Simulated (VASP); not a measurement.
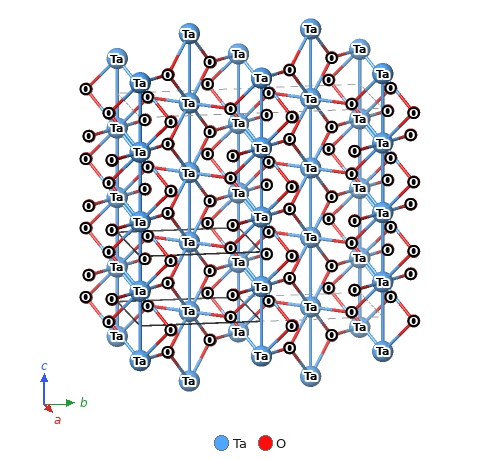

TaO2 (space group P4_2/mnm, No. 136). Coordinates: a cell listed in the Materials Project, as set up for an electronic-structure calculation.

Bonds are taken as O–Ta below 2.4 Å and Ta–Ta below 3.2 Å; no other contact counts. Atoms with one bond or none are removed and atoms with two bonds are replaced by edges, until no such atom is left.

Question: What kind of net remains, and which atoms are its nodes?

Answer: A binodal (3,8)-connected, three-periodic net: O is a 3-connected node; Ta is an 8-connected node, in the ratio 2:1.

Question: Is the net interpenetrated?

Answer: It is a single net, without interpenetration.

Question: How many nodes does the smallest cycle have?

Answer: Three.

Question: Give the point symbol of each node (shortest cycle at each angle).

Answer: O: 3·5²; Ta: 3⁴·4²·5⁶·6¹²·7³·8.

Time and hardware: the PBE single point behind this (6 atoms in its input) took 54 s on one MPI rank of Intel Xeon Platinum 8559C (Emerald Rapids). The command was `mpirun -np 1 vasp_std > vasp.out`. The host was shared, so the time is rough.
